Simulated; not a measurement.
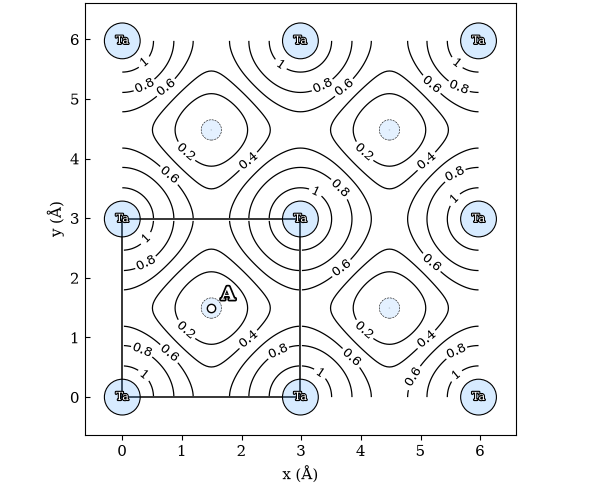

Si on a Ta(100) slab cut from the Fm-3m phase, its upper half relaxed before the scan (3 atoms of substrate and one adsorbate in a 1 × 1 cell). 
- Si is moved over the surface cell; relaxed at each place: the height of the adsorbate's atoms; substrate rigid; the origin of the map has the adsorbate above Ta3.
- Places are given modulo a cell vector. The map is drawn in real space over the plane of the surface.
- The scan uses a 6 × 6 grid; 10 points were computed and 26 follow by symmetry.
- Energies: eV, counted from the lowest grid point.
- With one adsorbate in each 1 × 1 cell, its nearest image is 3.0 Å away, so neighbouring adsorbates interact.
- Method: DFT PBE, scalar-relativistic, plane waves, PAW. Settings: cutoff 420 eV, k-mesh 9×9×1, gaussian smearing 0.1 eV, no spin polarisation.

In the figure: contour lines labelled in eV, labelled circles for the atoms of the top layer and small ones for the second layer, the outline of one cell of the 2 × 2 shown, the point A. Between grid points the surface is interpolated.

What is the easiest way out of the well at A, and how high is the barrier?

Answer. The easiest path leads from the well at a fourfold hollow over a second-layer Ta atom, (3/6, 3/6) of the cell vectors to its copy one period on. Its highest point lies about 0.52 eV above the bottom of the first well on the interpolated surface, at a bridge site between two Ta atoms, (0/6, 3/6) of the cell vectors. This is the barrier on the constrained surface; relaxing the other coordinates would change it.

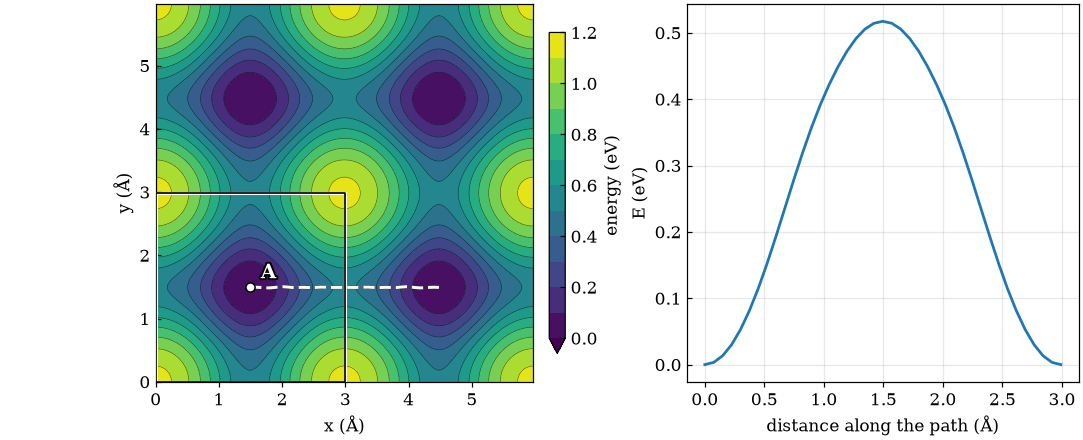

The picture shows filled contours, a line along the lowest path, the outline of one cell of the 2 × 2 shown, the energy along the path at the right. Between grid points the surface is interpolated.

PAW datasets: the set soft_1.

Cost: the run behind this (4 atoms in its input) took 3.3 min of wall time on one thread of Intel Xeon 6975P-C (Granite Rapids). Command: `dft run input.yaml --threads 1 --pin off --max-ram 3072MiB --backend cpu --events-out ev --progress --plain --runs-dir out`. The host was shared with other jobs. The program was a development build.
